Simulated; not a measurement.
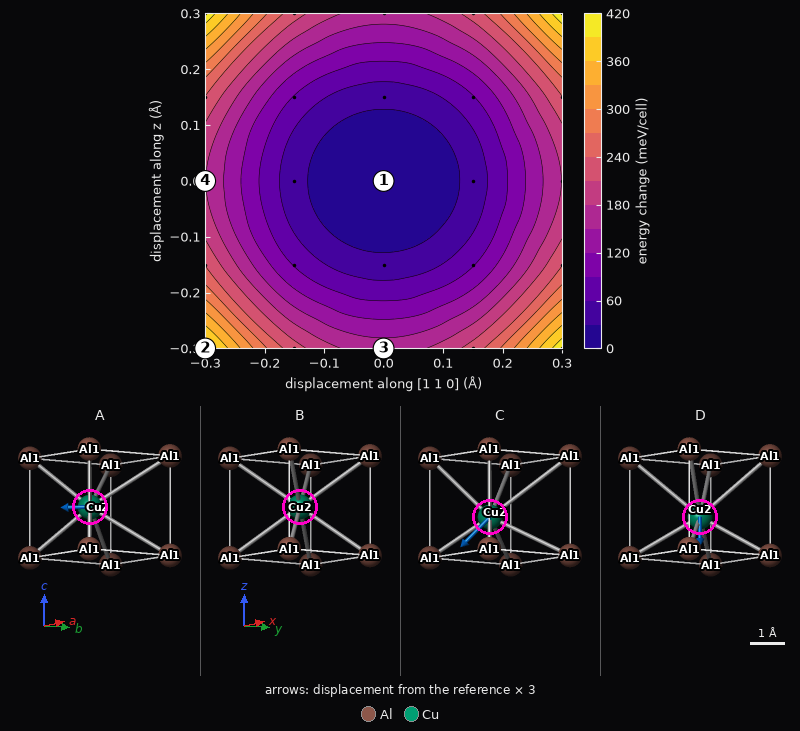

A scan of crystalline AlCu (Pm-3m): Cu2 (one in each cell of 2 atoms) is moved over the plane of the Cartesian directions [1 1 0] and z, all else fixed. The map is interpolated between the computed points (dots). The frames are shuffled; each belongs to one numbered point. Style: ball-and-stick. Shown: the cell of the calculation, nearly along the normal of the scanned plane. The ringed atoms are those of the scanned coordinates. Blue arrows: displacements from the reference.

Method: DFT PBEsol, scalar-relativistic, plane waves, PAW. Set-up: plane-wave cutoff 420 eV; k-point mesh 16 × 16 × 16; occupations gaussian; smearing width 0.15 eV; no spin polarisation. Energies (free energies at the smearing named) are counted from the cell as listed in its source, which wasn't relaxed.

**Which frame belongs to which numbered point?**

Point 1 is frame B, at (0.00, 0.00) and 0 meV/cell; 2 is frame C, at (−0.30, −0.30) and 412 meV/cell; 3 is frame D, at (0.00, −0.30) and 166 meV/cell; 4 is frame A, at (−0.30, 0.00) and 181 meV/cell. In pairs of (displacement along [1 1 0] (Å); displacement along z (Å)): the lowest computed point lies at (0.00, 0.00) (0 meV/cell), the highest at (−0.30, −0.30), (0.30, 0.30), (0.30, −0.30), (−0.30, 0.30) (412 meV/cell).  Over the ranges scanned the energy rises by about as much along both axes.

Timing: 9 of the runs behind this (PBEsol single point; inputs of 2 atoms) needed 7.9 to 34 s of wall time each (median 20 s), on one thread of AMD EPYC 7R43 (Zen 3) or Intel Xeon Platinum 8259CL (Skylake/Cascade Lake). Launch command: `dft run input.yaml --threads 1 --pin off --max-ram 2560MiB --backend cpu --events-out ev --progress --plain --runs-dir out`. The hosts were shared with other jobs. The program was a development build.
